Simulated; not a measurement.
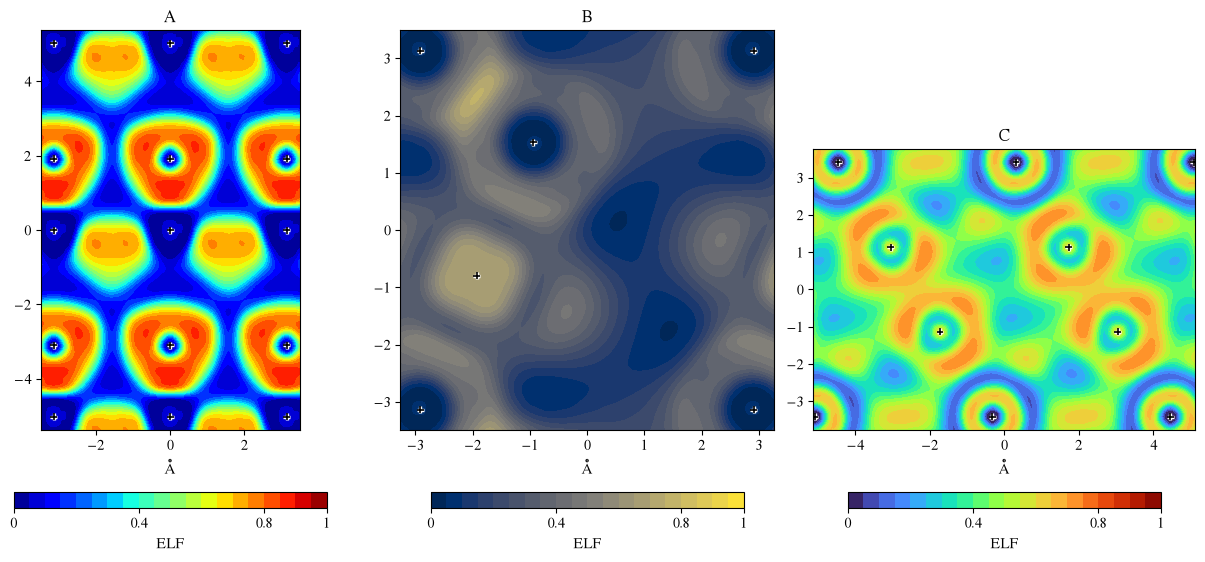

The ELF of 3 systems, each on a plane through atoms (crosses mark nuclei in the plane).

These are results of DFT PBE, scalar-relativistic, plane waves, PAW, not measurements.

System 1: AlN, the (100) plane of the conventional cell. Space group P6₃mc.

System 2: Ge₂Pt, the (001) plane of the conventional cell. Space group Pnnm.

```cif
data_structure
_symmetry_space_group_name_H-M 'P 1'
_symmetry_Int_Tables_number 1
_cell_length_a 5.8248
_cell_length_b 6.2730
_cell_length_c 2.9981
_cell_angle_alpha 90.000
_cell_angle_beta 90.000
_cell_angle_gamma 90.000
_cell_volume 109.55
loop_
_atom_site_label
_atom_site_type_symbol
_atom_site_fract_x
_atom_site_fract_y
_atom_site_fract_z
_atom_site_occupancy
Ge1 Ge 0.16929 0.62766 0.00000 1
Ge2 Ge 0.83071 0.37234 0.00000 1
Ge3 Ge 0.33071 0.12766 0.50000 1
Ge4 Ge 0.66929 0.87234 0.50000 1
Pt1 Pt 0.00000 0.00000 0.00000 1
Pt2 Pt 0.50000 0.50000 0.50000 1
```

System 3: TiSi₂, the (100) plane of the calculation cell. Space group Immm; a structure from a database of computed crystals, not necessarily the ambient phase; computed without spin polarisation.

Q: Match each panel to its system.

A: Panel A is system 1, AlN: the plane holds Al and N. Al–N (1.91 Å): the ELF peaks at about 0.90 in the valence shell of N, 0.7 Å from its nucleus, and is about 0.85 at the midpoint. Panel B is system 2, Ge₂Pt: the plane holds Ge and Pt. Ge–Pt (2.54 Å): the ELF is about 0.45 at the midpoint. Panel C is system 3, TiSi₂: the plane holds Ti and Si. Ti–Si (2.68 Å): the ELF peaks at about 0.75 in the valence shell of Si, 0.9 Å from its nucleus, and is about 0.35 at the midpoint.

Wall time of the runs: PBE cell relaxation (4 atoms), 22 s on one thread of Arm Neoverse V2; PBE single point (2 runs, 6 to 9 atoms), 23 to 37 s each on one thread of AMD EPYC 9R45 (Zen 5). Launch command: `dft run input.yaml --threads 1 --pin off --max-ram 2560MiB --backend cpu --events-out ev --progress --plain --runs-dir out`. The times give a sense of scale, and aren't a controlled comparison. The hosts were shared, and the program was a development build.
